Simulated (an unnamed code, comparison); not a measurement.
System: SiO₂ (alpha-quartz), space group P3_121 (No. 152).

Calculation (unnamed code): density functional and related methods for the ideal system with static nuclei, beside a published experiment.

The measurement: powder XRD, Rietveld refinement; minor phase in multiphase steam-pyrolysed phosphate tailings.

Settings: LDA: 420 eV, k mesh 6×6×4, own relaxed cell; PBE: 420 eV, k mesh 6×6×4, own relaxed cell; PBE+D3(BJ): 420 eV, k mesh 6×6×4, own relaxed cell; PBEsol: 420 eV, k mesh 6×6×4, own relaxed cell; r2SCAN: 500 eV, k mesh 6×6×4, own relaxed cell.

Predict the lattice constant c (P3_121, standard setting, hexagonal axes) by several levels of theory beside the measured value. The cases: LDA; PBE; PBE+D3(BJ); PBEsol; r2SCAN.

The measured value is 5.4032 ± 0.0026 Å. Nearest: r2SCAN. From nearest to farthest: r2SCAN 5.417 (+0.3 %); PBE+D3(BJ) 5.424 (+0.4 %); LDA 5.366 (−0.7 %); PBEsol 5.442 (+0.7 %); PBE 5.511 (+2.0 %) (values in Å). The measurement lies within the span of the levels: LDA falls short and PBE overshoots, the usual pattern of over- and underbinding.

```json
{"source": "LDA", "lattice constant (Å)": "5.366"}
{"source": "PBE", "lattice constant (Å)": "5.511"}
{"source": "PBE+D3(BJ)", "lattice constant (Å)": "5.424"}
{"source": "PBEsol", "lattice constant (Å)": "5.442"}
{"source": "r2SCAN", "lattice constant (Å)": "5.417"}
{"source": "measured", "lattice constant (Å)": "5.403"}
```

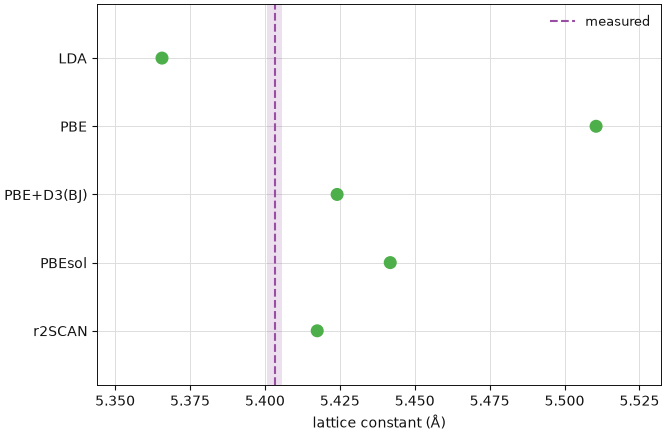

The band shows the stated uncertainty of the measurement.

Caveats: about the measurement: impurity phase in multiphase pyrolysed phosphate tailings, not a pure sample; larger refinement uncertainty; about the measurement and the calculation: same cell edge of the same alpha-quartz phase, refined separately although quartz is a minor phase in the powder; runs made as convergence tests (coarser mesh, lower cutoff, thinner slab) are left out here.

Notes kept with the whole set of runs made for this paper; some concern runs or levels that aren't shown here:
- Warning in the output of PBE, cutoff lowered to 240 eV probe on 6×6×4, PBE, cutoff lowered to 240 eV prerelax on 6×6×4, PBE, cutoff lowered to 240 eV relax on 6×6×4, PBE, cutoff lowered to 240 eV tight on 6×6×4: Warning: basis.ecutwfc = 240 eV is below the records' recommended 420 eV, and the density's cutoff is lower with it unless basis.ecutrho_ratio is high enough to keep the records' density cutoff: compare with a run at a higher cutoff
- The levels marked 'coarse k mesh' or 'cutoff lowered' are unconverged on purpose, to show what the saving costs.
- The runs used are flagged as follows: the cutoff lies below the one recommended for the datasets (PBE, cutoff lowered to 240 eV probe on 6×6×4, PBE, cutoff lowered to 240 eV prerelax on 6×6×4, PBE, cutoff lowered to 240 eV relax on 6×6×4, PBE, cutoff lowered to 240 eV tight on 6×6×4).
- Finished on this crystal but giving none of the quantities compared: dielectric-dependent PBE0.

Timing: 17 of the runs behind this (unnamed code; inputs of 9 atoms) took 1.4 s to 1.9 min of wall time each (median 20 s), on 1 to 4 threads of various Arm Neoverse and Intel Xeon processors. Among them: PBEsol single point, 2.4 s on 4 threads; PBE single point (3 runs), 1.4 to 8.1 s each on 1 to 4 threads; PBEsol cell relaxation (2 runs), 15 to 23 s each on 4 threads; PBE+D3(BJ) cell relaxation, 24 s on 4 threads; LDA cell relaxation, 27 s on 4 threads; r2SCAN cell relaxation, 33 s on 4 threads. Launch command of the longest: `dft run input.yaml --threads 1 --pin off --max-ram 2560MiB --backend cpu --events-out ev --progress --plain --runs-dir out`. The times give a sense of scale, and aren't a controlled comparison. The hosts were shared, and the unnamed code was a development build.
